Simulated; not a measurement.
C12N: single-point calculation (part 2 of 2)

Continued. System: C12N (slab, 26 atoms in the cell). Method: DFT PBE+D3(BJ), scalar-relativistic, plane waves, PAW, PAW set soft_1, no spin polarisation; cutoff 420 eV, 6×4×1 k-mesh, Gaussian smearing of 0.05 eV. The structure derives from an entry of the Crystallography Open Database.

Output, continued
```
--- Forces (eV/Å), atoms counted from 1 ---
  atom   1  C      0.00129089     0.00036214     1.86251560
  atom   2  C     -0.00031917    -0.00028197     1.86666650
  atom   3  C     -0.00129816     0.00052421     1.85936867
  atom   4  C      0.00032599    -0.00058114     1.86660568
  atom   5  C     -0.00119031     0.00025775    -3.42679769
  atom   6  C     -0.00028636    -0.00008441    -3.43601072
  atom   7  C      0.00121705     0.00011143    -3.42551601
  atom   8  C      0.00028311    -0.00019222    -3.43551792
  atom   9  C     -0.00514554    -0.00027949     1.56641097
  atom  10  C     -0.00036675     0.00056153     1.57164603
  atom  11  C      0.00512320    -0.00059826     1.56901119
  atom  12  C      0.00036849     0.00012619     1.57055097
  atom  13  C     -0.00271651     0.00075545     0.00741844
  atom  14  C      0.00093457    -0.00114146    -0.00060247
  atom  15  C      0.00256632     0.00061967    -0.00201305
  atom  16  C     -0.00091582    -0.00058776    -0.00091143
  atom  17  C      0.00022568     0.00574523     0.04481568
  atom  18  C     -0.00015781    -0.00305640    -0.00506644
  atom  19  C     -0.00039945     0.00382781    -0.01098548
  atom  20  C      0.00014614    -0.00259652    -0.00781737
  atom  21  C     -0.01906549    -0.00829049    -0.02197574
  atom  22  C     -0.00071163     0.00159651     0.01662205
  atom  23  C      0.01717361    -0.00372850     0.00534664
  atom  24  C      0.00092191     0.00638223     0.00817868
  atom  25  N      0.00288326     0.00225043    -0.34328204
  atom  26  N     -0.00088695    -0.00169818     0.30142541
  max |Σ_I F_I| component: 8.61e-5 eV/Å
--- Band table (eV; the first three rows and the last of 14) ---
  k-point 0: bands = ["-24.7318", "-21.6316", "-21.3683", "-19.9220", "-19.6764", "-17.5595", "-17.3418", "-17.3399", "-17.3285", "-17.2886", "-17.2842", "-15.6683", "-15.6628", "-15.4495", "-15.4470", "-13.6576", "-13.6554", "-13.6383", "-13.6359", "-13.1076", "-12.9343", "-10.3492", "-10.0352", "-9.9323", "-9.9315", "-9.7703", "-9.7656", "-9.0548", "-8.9065", "-8.7890", "-8.7445", "-8.5749", "-8.5487", "-8.1518", "-8.1285", "-7.6122", "-7.5727", "-6.8788", "-6.8091", "-6.5019", "-6.1099", "-6.0734", "-4.9939", "-4.9746", "-4.9739", "-4.9001", "-4.8962", "-3.3210", "-3.2796", "-3.2753", "-3.1120", "-3.1114", "-2.8950", "-2.3351", "-2.2938", "-2.2876", "-1.9279", "-1.8877", "-1.8875", "-0.4863", "-0.4829", "0.0006", "0.0014", "0.4094", "1.4693", "1.5638", "1.9261", "2.4443", "2.8580", "3.5883", "3.6300", "3.8849", "4.1654", "4.7628", "4.9232", "5.2494", "5.2695", "5.4001", "5.5061"]
  k-point 1: bands = ["-24.7318", "-21.5950", "-21.4088", "-19.8877", "-19.7141", "-17.5272", "-17.3802", "-17.3801", "-17.3639", "-17.2475", "-17.2449", "-15.6800", "-15.6749", "-15.4347", "-15.4326", "-13.7018", "-13.7014", "-13.5909", "-13.5905", "-13.0831", "-12.9607", "-10.1231", "-10.0350", "-9.9352", "-9.9345", "-9.7671", "-9.7625", "-9.0399", "-8.9283", "-8.8551", "-8.7828", "-8.7510", "-8.3593", "-8.1525", "-8.1286", "-7.6066", "-7.5785", "-7.1708", "-6.8084", "-6.3073", "-6.1045", "-6.0789", "-5.2512", "-5.2500", "-5.2492", "-4.6816", "-4.6796", "-3.2782", "-3.2739", "-3.2587", "-3.1101", "-3.1095", "-2.9617", "-2.3051", "-2.2998", "-2.2712", "-1.9879", "-1.8271", "-1.8262", "-0.5366", "-0.5338", "0.1987", "0.1989", "0.6138", "1.4571", "1.5634", "1.6769", "3.0278", "3.1349", "3.7590", "3.8198", "4.0369", "4.5503", "4.6078", "4.9602", "5.0223", "5.0312", "5.3043", "5.3401"]
  k-point 2: bands = ["-24.7318", "-21.5053", "-21.5023", "-19.8043", "-19.8008", "-17.4483", "-17.4458", "-17.4035", "-17.4033", "-17.2232", "-17.2209", "-15.6904", "-15.6855", "-15.4213", "-15.4195", "-13.7234", "-13.7232", "-13.5679", "-13.5676", "-13.0242", "-13.0215", "-10.0351", "-9.9379", "-9.9373", "-9.7640", "-9.7594", "-9.5371", "-9.5348", "-8.9797", "-8.9776", "-8.7694", "-8.7645", "-8.1532", "-8.1286", "-7.8028", "-7.8001", "-7.5948", "-7.5904", "-6.8078", "-6.0923", "-6.0913", "-5.8081", "-5.8062", "-5.3874", "-5.3863", "-4.6080", "-4.6061", "-3.2773", "-3.2729", "-3.1161", "-3.1100", "-3.1084", "-3.1075", "-2.2910", "-2.2860", "-2.1333", "-2.1239", "-1.7993", "-1.7982", "-0.5283", "-0.5258", "0.3530", "0.3531", "1.1205", "1.1256", "1.4482", "1.5630", "3.3876", "3.7435", "4.1847", "4.2365", "4.3864", "4.4576", "4.8344", "4.8464", "4.9718", "5.0236", "5.0470", "5.0500"]
  k-point 13: bands = ["-24.7310", "-20.5021", "-20.5012", "-20.3293", "-20.3284", "-18.8351", "-18.8344", "-18.6756", "-18.6749", "-16.5560", "-16.5556", "-16.4080", "-16.4075", "-12.8355", "-12.8346", "-12.8296", "-12.8293", "-11.6030", "-11.6019", "-11.5870", "-11.5864", "-10.9704", "-10.9700", "-10.9138", "-10.9135", "-10.0277", "-9.3965", "-9.3958", "-9.3466", "-9.3459", "-8.7904", "-8.7898", "-8.6688", "-8.6686", "-8.6216", "-8.6213", "-8.1759", "-8.1474", "-7.5948", "-7.5940", "-7.0479", "-7.0471", "-6.7851", "-5.9381", "-5.9373", "-4.9649", "-4.9646", "-3.9625", "-3.9618", "-2.9426", "-2.9397", "-2.8705", "-2.8656", "-2.7702", "-2.7689", "-2.6538", "-2.6519", "0.0855", "0.0861", "0.1855", "0.1863", "1.3828", "1.4893", "2.7276", "2.7285", "2.9078", "2.9090", "4.1453", "4.4522", "4.4689", "4.5790", "4.6141", "4.6374", "4.9417", "4.9546", "5.2588", "5.2692", "5.3342", "5.4352"]
```

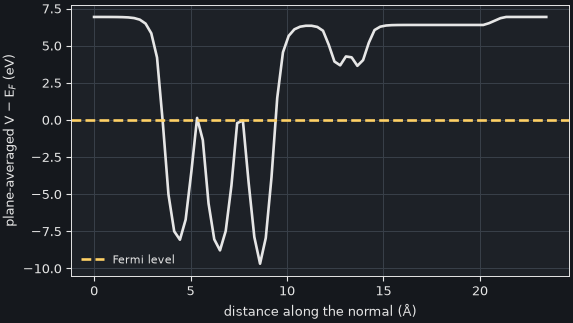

Figure 1. Plane average of the electrostatic potential energy of an electron across the cell, from the Fermi level. The vacuum level lies 6.40 eV above the Fermi level on the upper side and 6.94 eV on the lower.

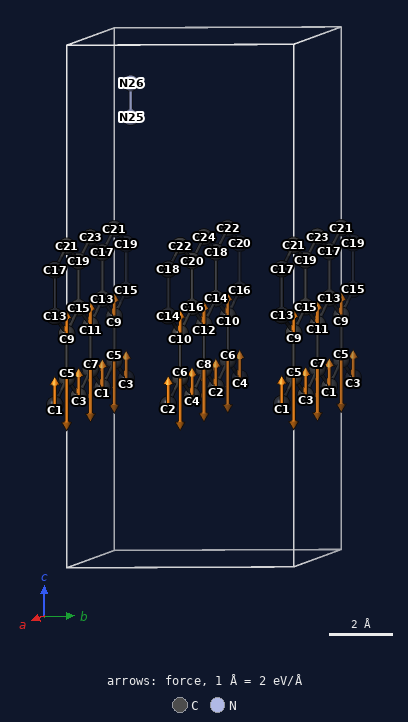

Figure 2. Forces on the atoms as orange arrows (ball-and-stick view of the cell of the calculation, with the vacuum cut short, seen slightly off an axis; neighbours outside the cell are drawn fainter; atoms are numbered from 1 in the order of the input); the smallest are left out. The largest act on C6, C8 (3.44 eV/Å); C5, C7 (3.43 eV/Å); C2, C4 (1.87 eV/Å); C1, C3 (1.86 eV/Å), among others. The geometry is not a stationary point of this energy.

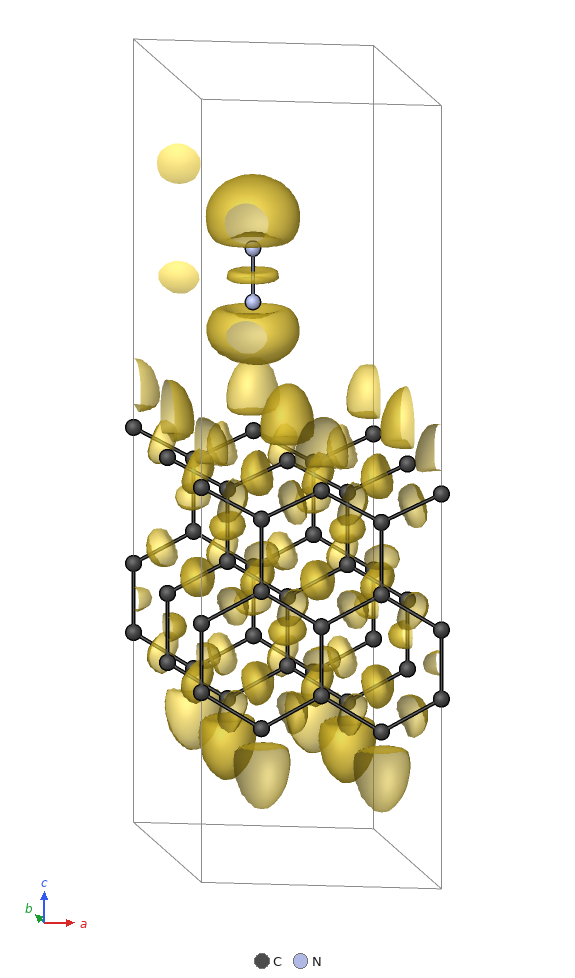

Figure 3. Isosurface of the ELF at 0.8 (yellow), seen slightly off an axis. Only the valence region is drawn (cores and ρ < 0.01 e/Å³ removed). Sticks mark near contacts. Profiles from the grid: N–N (1.10 Å): the ELF peaks at about 0.85 between the atoms (inside overlapping PAW spheres, so only a guide); a double or triple bond. The plotted fields are those of the smooth pseudo-waves, so they aren't physical inside the PAW spheres.

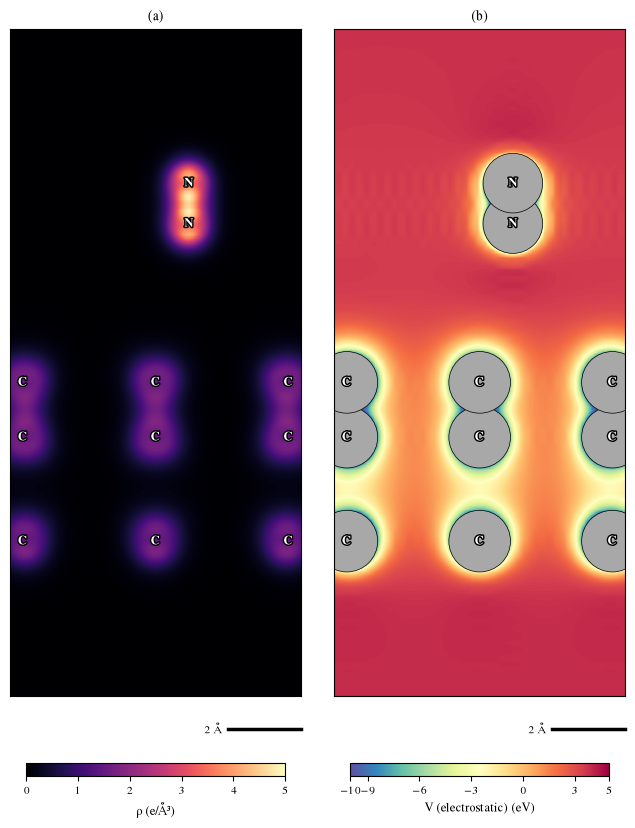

Figure 4. (a) valence pseudo-density; (b) electrostatic potential (local pseudopotential plus Hartree) felt by an electron on the (100) plane of the calculation cell, a cut from vacuum to vacuum. Grey discs, where drawn, cover atomic cores. Atoms in the plane: C and N. N–N (1.10 Å): the density is about 4.5 e/Å³ at the midpoint, a local maximum along the line. C–C (1.49 Å): ρ at the midpoint is about 1.7 e/Å³. The density dies away to nearly zero in the vacuum.

The PBE+D3(BJ) single point behind this (26 atoms in its input) needed 78 s (wall time) on 2 threads of Arm Neoverse V1, with a peak memory of 1.4 GiB. Command: `dft run input.yaml --threads 2 --pin off --max-ram 6144MiB --backend cpu --events-out ev --progress --plain --runs-dir out`. The host was shared, so the time is rough. The program was a development build.
